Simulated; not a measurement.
**InSb: geometry relaxation**

- system: InSb (Imm2, 2 atoms in the cell)
- method: DFT LDA, scalar-relativistic, plane waves, PAW, PAW set soft_1, no spin polarisation

The structure derives from a Materials Project entry. Figures and captions count atoms from 1; the log counts them from 0 in places.

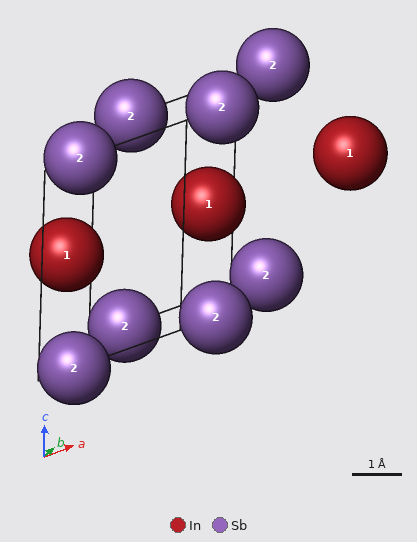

*The starting structure (spheres-only view of the reduced cell, repeated 2 × 1 × 1, seen slightly off an axis; atoms are numbered from 1 in the order of the input). An atom can appear more than once, as a periodic image.*

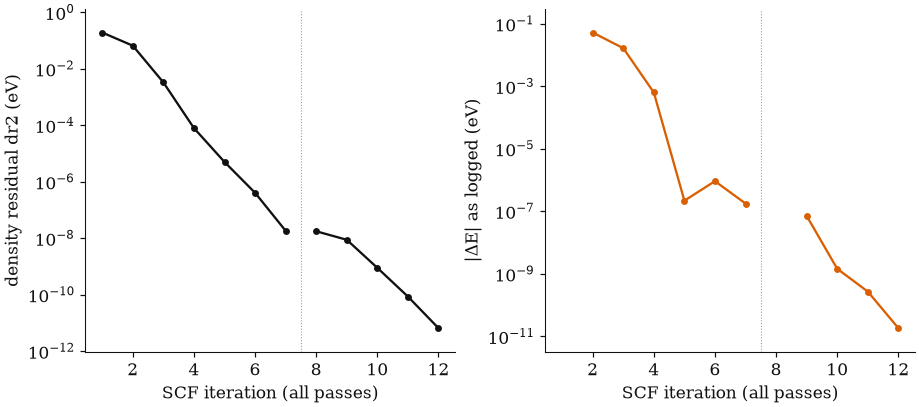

*Convergence of the self-consistent field: density residual dr2 and size of the energy change against the SCF iteration. The dotted lines part the SCF passes of the relaxation: geometry steps, rejected trials and re-solves on a re-selected basis.*

The passes take 7 and 5 iterations.

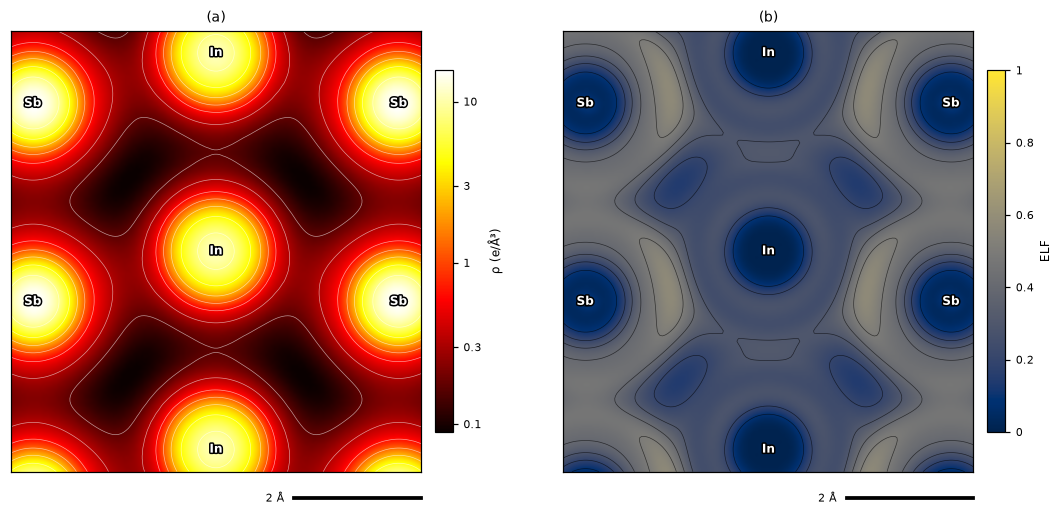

*(a) valence pseudo-density; (b) ELF on the (100) plane of the conventional cell.*

Sb–Sb (3.13 Å): ρ at the midpoint is about 0.23 e/Å³; the ELF is about 0.45 at the midpoint, which marks metallic bonding. In–In (3.13 Å): ρ is about 0.17 e/Å³ halfway; the ELF is about 0.30 at the midpoint (no shared electron pair). Away from the nuclei the density in this plane falls to 0.09 e/Å³ at its lowest. Core electrons are frozen (PAW), so the fields are smoothed inside the atomic spheres.

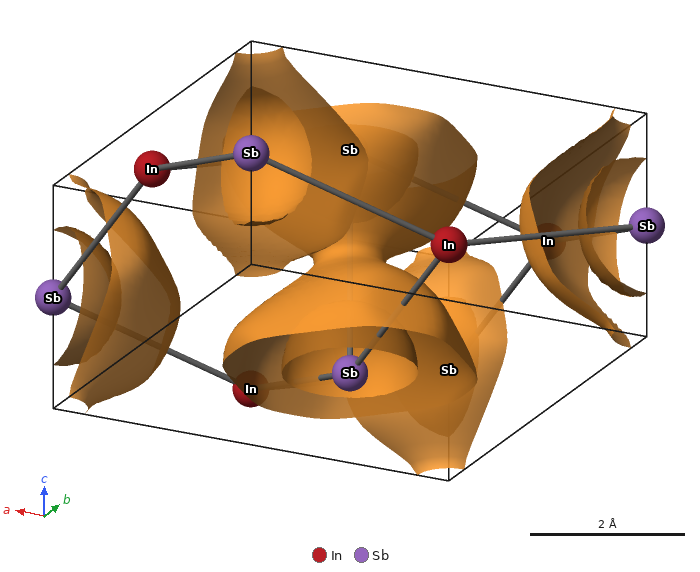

*Isosurface of the electron localisation function at 0.4 (orange), seen at an oblique angle. Core shells and regions of very low density are left out. Sticks mark near contacts. The outline is the cell set on symmetry axes.*

The ELF exceeds this value in channels that run through the cell in one direction, counted in one cell of 4 atoms.  Values along the shortest contacts: In–Sb (2.99 Å): the ELF is about 0.50 at the midpoint (nearly free electrons, as in a simple metal). Sb–Sb (3.13 Å): the ELF is about 0.45 at the midpoint, which marks nearly free electrons, as in a simple metal.

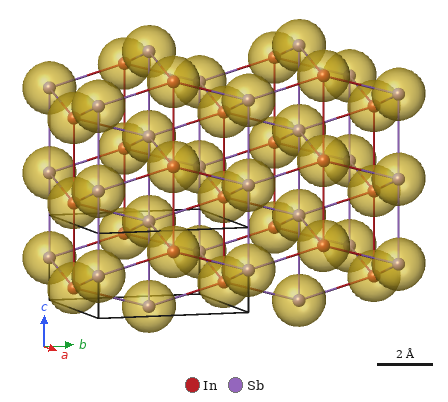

*Isosurface of the valence pseudo-density at 0.6 e/Å³ (yellow), seen slightly off an axis. Sticks mark near contacts. The outline is the cell set on symmetry axes.*

At this value the density breaks into separate islands; it holds about 70 % of the electrons treated as valence (semicore included). It is pinched off along the In–Sb (2.99 Å), Sb–Sb (3.13 Å) and In–In (3.13 Å) contacts. On the grid the lowest density along these lines, outside the cores, is 0.26 e/Å³ (In–Sb, 2.99 Å), 0.23 e/Å³ (Sb–Sb, 3.13 Å) and 0.17 e/Å³ (In–In, 3.13 Å).

The input that produced these results follows, with the program's output.

Input file
```yaml
crystal:
  lattice:
    - [-2.8851476191, 2.8833675034, 1.5634062551]
    - [2.8851476191, -2.8833675034, 1.5634062551]
    - [2.8851476191, 2.8833675034, -1.5634062551]
  atoms:
    - { symbol: In, position: [0.4983051989, -0.0016948011, 0.5] }
    - { symbol: Sb, position: [0.2508688011, 0.2508688011, 0.0] }
basis:
  ecutwfc: 420
kpoints:
  mp_grid: { grid: [16, 16, 16] }
hamiltonian:
  xc: lda
  pseudopotentials: { kind: paw, paw: { folder: soft_1 } }
scf:
  occupations: { method: gaussian, width: 0.1 }
output:
  forces: true
  stress: true
  eigenvalues: true
  write_density: true
  write_potential: true
  elf: true
  volumetric_format: npy
relax:
  adjacent_minimum: "off"
  f_tol: 0.005
  max_steps: 80
  cell: { stress_tol: 0.05 }
```

Launched with:
```bash
dft run input.yaml --threads 2 --pin off --max-ram 4096MiB --backend cpu --events-out ev --progress --plain --runs-dir out
```

Log
```
Warning: [file] the record states the generating functional pbe (its physics header spells it `PBE`), which answers neither for hamiltonian.xc's functional nor for the lda family's — results may be inconsistent (PPs are generated against a specific XC)
Warning: [file] the record states the generating functional pbe (its physics header spells it `PBE`), which answers neither for hamiltonian.xc's functional nor for the lda family's — results may be inconsistent (PPs are generated against a specific XC)
Engine: dft, aarch64-unknown-linux-gnu
Pseudopotentials: kind: paw
Pseudopotential: In, paw, valence charge 13, recommended cutoff 420 eV (normal), [file]
Pseudopotential: Sb, paw, valence charge 15, recommended cutoff 420 eV (normal), [file]
Functional definition: SPW92
  exchange = slater_x
  correlation = pw_c
Crystal: 2 atoms, lattice volume = 52.024 Å³
Basis set: ecut = 420 eV, 1021 PW (Γ)
Bands: 18, of which v1, the nominal top of the filled ones, is band 14 counted from 1 (13 counted from 0)
Symmetry: 4 space group operations
Space group: Imm2 (ITA 44), of the structure as read, at distance tolerance 3.7e-5 Å
k-points: 621 of 4096 (time reversal used)
Non-local potential: In, projectors of the file, l = 0: 2, l = 1: 2, l = 2: 2, l = 3: 1
Non-local potential: Sb, projectors of the file, l = 0: 2, l = 1: 2, l = 2: 2, l = 3: 1
PAW form: soft (Blöchl's): semilocal exchange-correlation on the pseudo side does not see the compensation charge
PAW frozen core: In, regenerated for the run's functional, and the local potential with it (the file was generated under x = pbe(κ = 0.804, μ = 0.2195149727645171), c = pbe(β = 0.06672455060314922))
PAW frozen core: Sb, regenerated for the run's functional, and the local potential with it (the file was generated under x = pbe(κ = 0.804, μ = 0.2195149727645171), c = pbe(β = 0.06672455060314922))
PAW one-centre angular grid: In, 590 points (default); XC on 64 Gauss nodes
PAW one-centre angular grid: Sb, 590 points (default); XC on 64 Gauss nodes
Initial density: superposition of atomic densities (chi_scale 0.1, normalization cell, long waves kept (reshape's long-wave potential 0.00 eV rms))
Initial wavefunctions: pseudopotential atomic-orbital guess
Functional: x = slater, c = lda
SCF iter   1: F=—  HF=-11793.214513 eV  |F-HF|=—  |Δ(HF+E_count)|=         —  Δρ=1.74e-2  dr2=1.90e-1  ethr=3.10e-3  ⟨swp⟩=6.0  Hψ=60442  notcnv=0
preconditioner: auto → Kerker (q_TF=auto, 2.461 Å⁻¹)  [metal: Δε(μ)=0.003 eV  Ē_g=14.097 eV  σ=0.100 eV  W_gap=0.02  n_scr=16 (ndim 8)  ℏωp=21.8 eV  f_vac=0.000  D(μ)=0.78/eV (n_scr^D=4)]
SCF iter   2: F=—  HF=-11793.162723 eV  |F-HF|=—  |Δ(HF+E_count)|=   5.18e-2  Δρ=1.04e-2  dr2=6.50e-2  ethr=6.77e-4  ⟨swp⟩=2.8  Hψ=24732  notcnv=0  defer=87
SCF iter   3: F=—  HF=-11793.146309 eV  |F-HF|=—  |Δ(HF+E_count)|=   1.64e-2  Δρ=2.26e-3  dr2=3.26e-3  ethr=2.32e-4  ⟨swp⟩=2.8  Hψ=20424  notcnv=0  defer=87
SCF iter   4: F=—  HF=-11793.145682 eV  |F-HF|=—  |Δ(HF+E_count)|=   6.27e-4  Δρ=3.72e-4  dr2=7.85e-5  ethr=1.16e-5  ⟨swp⟩=2.2  Hψ=14754  notcnv=0  defer=87
SCF iter   5: F=—  HF=-11793.145682 eV  |F-HF|=—  |Δ(HF+E_count)|=   2.17e-7  Δρ=8.13e-5  dr2=4.96e-6  ethr=2.80e-7  ⟨swp⟩=2.3  Hψ=15952  notcnv=0  defer=87
SCF iter   6: F=—  HF=-11793.145681 eV  |F-HF|=—  |Δ(HF+E_count)|=   9.13e-7  Δρ=2.48e-5  dr2=4.01e-7  ethr=1.77e-8  ⟨swp⟩=2.4  Hψ=16875  notcnv=0  defer=87
SCF iter   7: F=-11793.145681 eV  HF=-11793.145681 eV  |F-HF|=9.35e-9  |Δ(HF+E_count)|=   1.76e-7  Δρ=5.43e-6  dr2=1.81e-8  ethr=3.57e-10  ⟨swp⟩=11.4  Hψ=88619  notcnv=0
SCF 1 converged in 7 iterations: F = -11793.145681 eV  dr2 = 1.81e-8
  Residual-converged pass: ⟨swp⟩=1.0  Hψ=13666  notcnv=0  max |occ|·‖R‖ = 7.1e-9 eV (tolerance 1.0e-8 eV)  dr2=1.81e-8  dr2_onsite=6.23e-9  max |Δocc| = 1.2e-9
  greatest PAW one-centre occupation: 0.996 electrons in one spin orbital (limit 2), on the Sb atom at site 1 (counted from 0), in its partial waves of l = 2
relax step   1: F+E_penalty+E_count = -11793.14568107 eV  Δ(F+E_penalty+E_count) = +0.000e0 eV  max|allowed force component| = 2.125e-3 eV/Å  Δτ_max = 0.0000 Å  P = -0.018 GPa  Ω = 52.024 Å³  (7 SCF iters, dr2 threshold 1.00e-7 eV, accepted)
Initial density: handed on by an earlier stage of this run
Initial wavefunctions: pseudopotential atomic-orbital guess (no wavefunctions were taken with the density)
iter 1 solved again at ethr=2.60e-7 eV; its pass at ethr=3.10e-3 eV (dr2=7.27e-5 eV) is discarded
SCF iter   1: F=—  HF=-11793.145681 eV  |F-HF|=—  |Δ(HF+E_count)|=         —  Δρ=5.31e-6  dr2=1.74e-8  ethr=2.60e-7  ⟨swp⟩=3.1  Hψ=91417  notcnv=0
eigensolver tolerance schedule: the retry pair's looser diagonalisation over-reported the residual by 4176.94 of it (diagonalisation noise at 0.54 of the residual, at the tolerance the schedule requests for it); recorded, not acted on — ethr = c·dr2/N_el stays at c = 1.0e-1
preconditioner: auto → Kerker (q_TF=auto, 2.461 Å⁻¹)  [metal: Δε(μ)=0.008 eV  Ē_g=14.106 eV  σ=0.100 eV  W_gap=0.04  n_scr=16 (ndim 8)  ℏωp=21.8 eV  f_vac=0.000  D(μ)=0.62/eV (n_scr^D=0)]
SCF iter   2: F=—  HF=-11793.145681 eV  |F-HF|=—  |Δ(HF+E_count)|=   7.08e-8  Δρ=3.40e-6  dr2=8.69e-9  ethr=6.22e-11  ⟨swp⟩=3.0  Hψ=23892  notcnv=0
SCF iter   3: F=—  HF=-11793.145681 eV  |F-HF|=—  |Δ(HF+E_count)|=   1.44e-9  Δρ=1.21e-6  dr2=8.82e-10  ethr=3.10e-11  ⟨swp⟩=2.5  Hψ=19616  notcnv=0
SCF iter   4: F=—  HF=-11793.145681 eV  |F-HF|=—  |Δ(HF+E_count)|=  2.69e-10  Δρ=3.24e-7  dr2=8.47e-11  ethr=3.15e-12  ⟨swp⟩=2.6  Hψ=19711  notcnv=0
SCF iter   5: F=-11793.145681 eV  HF=-11793.145681 eV  |F-HF|=0.00e0  |Δ(HF+E_count)|=  1.82e-11  Δρ=1.09e-7  dr2=6.46e-12  ethr=1.00e-12  ⟨swp⟩=6.1  Hψ=49311  notcnv=0
SCF 2 converged in 5 iterations: F = -11793.145681 eV  dr2 = 6.46e-12
relax step   2: F+E_penalty+E_count = -11793.14568107 eV  Δ(F+E_penalty+E_count) = -4.384e-9 eV  max|allowed force component| = 2.124e-3 eV/Å  Δτ_max = 0.0000 Å  P = -0.018 GPa  Ω = 52.024 Å³  stress off target by 4.26e-2 GPa  SCF on the basis re-selected at this cell (its energy is not comparable with the rows above)  (5 SCF iters)
basis re-selected at this cell: Δ(F+E_penalty+E_count) = -4.384e-9 eV, ΔP = +0.000 GPa vs the last step (what re-selecting the basis moved, of the pressure what is left beyond the Pulay correction that the steps carried, after the strain that the cell walked since its last selection, with what the two solves' SCF thresholds leave and, on support functions, any second-order correction that the steps lacked; it is no measure of the basis error at this ecutwfc). This SCF's stress stands 4.26e-2 GPa from its target on what of the cell is left free (relax.cell.stress_tol is 5.00e-2 GPa) and its largest allowed force component is 2.12e-3 eV/Å (relax.f_tol is 5.00e-3 eV/Å): within both
SCF converged after 5 iterations
Free energy (F): -11793.145681 eV
Harris-Foulkes:  -11793.145681 eV  (|F-HF|=0.00e0)
Internal energy: -11793.142604 eV  (E = F + TS)
E sigma→0 (E₀):  -11793.144143 eV
Entropy (-TS):   -0.003077 eV (-1.538 meV/atom)
Fermi energy:    10.948227 eV
--- Per-component energies (eV) ---
  E_band       = -166.043546
  E_kinetic    = 383.859236
  E_local      = -2479.046628  (includes V_loc(G=0)·N_el)
  E_nonlocal   = 723.882002
  E_hartree    = 1012.245016
  E_xc         = -242.102516
  E_vxc        = -183.653179  (∫ρ·V_xc dr)
  E_paw        = -8462.715140  (= ΣΔE_a)
  E_vpaw       = -635.575153  (= ΣTr[D̂ρ^β])
  E_aug_tail   = 0.000198  (compensation charges beyond the density's cutoff)
  E_ewald      = -2730.108118
  E_core_change = 0.843345  (= ΣΔE_core)
  E_smearing   = -0.003077  (= −TS)
  E_closure    = 0.000000  (closes the sum)
  Σ components = -11793.145681   (vs F -11793.145681, Δ=0.00e0)
--- Forces (eV/Å), atoms counted from 1 ---
  atom   1  In     0.00000000     0.00000000     0.00212439
  atom   2  Sb     0.00000000     0.00000000    -0.00212440
  max |Σ_I F_I| component: 1.21e-8 eV/Å
--- Stress (GPa, compression-positive) ---
       -0.002187       0.000000       0.000000
        0.000000      -0.042611       0.000000
        0.000000       0.000000      -0.009150
  P = ⅓ Tr σ = -0.0180 GPa (-0.180 kbar)
--- Band table (eV; the first three rows and the last of 621) ---
  k-point 0: bands = ["-18.0017", "-17.8848", "-17.8833", "-17.8832", "-17.8755", "-3.8901", "-3.6050", "-3.6039", "-3.4785", "-3.4783", "-0.9544", "7.6266", "8.6875", "8.6884", "14.1807", "16.0402", "17.5580", "17.5674"]
  k-point 1: bands = ["-18.0017", "-17.8848", "-17.8833", "-17.8831", "-17.8753", "-3.8894", "-3.6059", "-3.6039", "-3.4785", "-3.4777", "-0.9245", "7.1742", "8.7299", "9.0884", "14.3246", "15.9976", "17.2608", "17.3622"]
  k-point 2: bands = ["-18.0017", "-17.8849", "-17.8833", "-17.8830", "-17.8748", "-3.8874", "-3.6114", "-3.6008", "-3.4790", "-3.4758", "-0.8354", "6.4114", "8.8545", "9.7009", "14.7375", "15.8554", "16.6243", "16.8783"]
  k-point 620: bands = ["-18.0014", "-17.8882", "-17.8818", "-17.8817", "-17.8666", "-3.8772", "-3.7983", "-3.5305", "-3.4663", "-3.4661", "1.3773", "5.1939", "5.9263", "5.9295", "14.9565", "17.0211", "20.3571", "20.3638"]
--- Relaxed structure (1 steps of the walk, 1 accepted, 1 SCFs on fresh bases) ---
  F+E_penalty+E_count = -11793.14568107 eV   max|allowed force component| = 2.124e-3 eV/Å   (the final SCF, on the basis selected at the relaxed cell)
  cell:  # Å, volume = 52.0235 Å³
    - [-2.8851476191, 2.8833675034, 1.5634062551]
    - [2.8851476191, -2.8833675034, 1.5634062551]
    - [2.8851476191, 2.8833675034, -1.5634062551]
  atoms:
    - { symbol: In, position: [0.49830519889999997, -0.0016948011000000236, 0.4999999999999999] }
    - { symbol: Sb, position: [0.2508688010999999, 0.2508688010999999, 0.0] }
```

Trajectory as extended XYZ (Å, eV, eV/Å), 2 frames, from step=1 to step=2
```
2
Lattice="-2.8851 2.8834 1.5634 2.8851 -2.8834 1.5634 2.8851 2.8834 -1.5634" Properties=species:S:1:pos:R:3:forces:R:3 step=1 energy=-11793.14568 pressure_GPa=-0.02
In    0.0000    2.8834   -0.0053    0.0000   0.0000   0.0021
Sb    0.0000    0.0000    0.7844    0.0000   0.0000  -0.0021
2
Lattice="-2.8851 2.8834 1.5634 2.8851 -2.8834 1.5634 2.8851 2.8834 -1.5634" Properties=species:S:1:pos:R:3:forces:R:3 step=2 energy=-11793.14568 pressure_GPa=-0.02
In    0.0000    2.8834   -0.0053    0.0000   0.0000   0.0021
Sb    0.0000    0.0000    0.7844    0.0000   0.0000  -0.0021
```

Summary

| quantity | value |
| --- | --- |
| outcome | converged |
| space group (tolerance 0.01 Å) | Imm2 (44) |
| electrons treated | 28 |
| free energy | −11793.1457 eV |
| Fermi energy | 10.948 eV |
| gap on the k-point mesh | none (metallic) |
| pressure | −0.02 GPa |
| final volume | 52.02 Å³ |
| largest force (length of the vector) at the end | 0.002 eV/Å |
| final cell | a = 4.368 Å, b = 4.368 Å, c = 4.368 Å, α = 97.33°, β = 97.39°, γ = 138.06° |
| hardware | 2 threads of Arm Neoverse N1, 98 GiB of memory available, shared host |
| wall time | 2.1 min (CPU time 4.2 min) |
| peak memory | 0.85 GiB |

Notes

Warnings of the run: the PAW datasets were made with another functional.
